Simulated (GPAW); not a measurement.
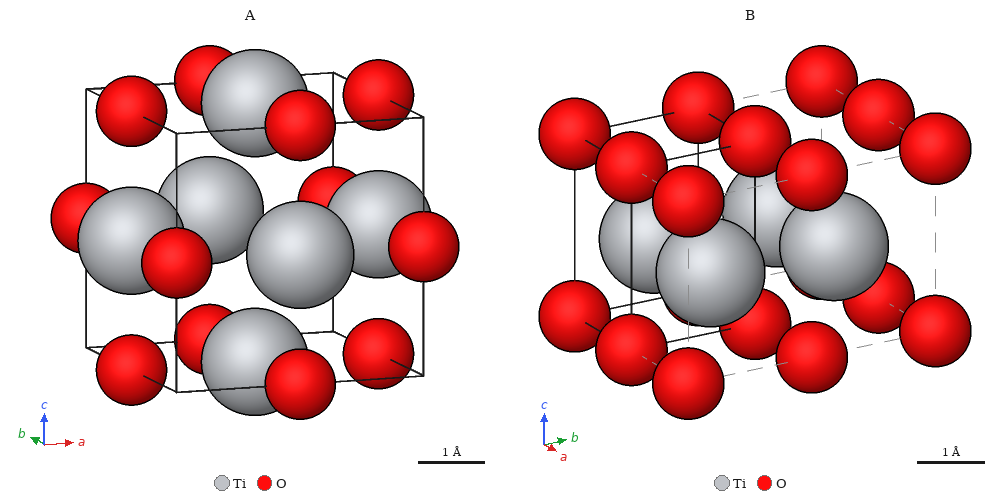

Two structures of TiO, each relaxed (cell and atoms) at zero pressure; conventional cells in solid outline, small ones repeated, each panel with its own scale. Alike in all runs: GPAW 26.7.0; functional PBEsol; dispersion D3; potentials PAW data sets generated in the run's folder for this functional; cutoff 800 eV; occupations fermi-dirac, width 0.05 eV; no spin polarisation; no spin-orbit coupling.

> Name the structure in each panel.

A: 6 atoms a cell on a primitive cubic lattice, Pm-3m; B: tungsten carbide (WC) type, P-6m2.

> Which of these is lowest in energy, and how far above it do the others lie?

B, then A (+90 meV/atom), static energies at zero smearing.

> Collect the results in a table.

| panel | space group | E − E(lowest) (meV/atom) | volume (Å³/atom) |
| --- | --- | --- | --- |
| B | P-6m2 | 0 | 9.3 |
| A | Pm-3m | 90 | 10.8 |

The starts are database entries or structure types tried for this composition, and the most stable form need not be among them.

Caveat: the grids may change between steps.

Cost: of two timed runs behind this (PBEsol+D3 cell relaxation; inputs of 2 to 6 atoms), the shorter took 78 s of wall time and the longer 3.2 min, on one thread of Arm Neoverse V2. The hosts were shared with other jobs.
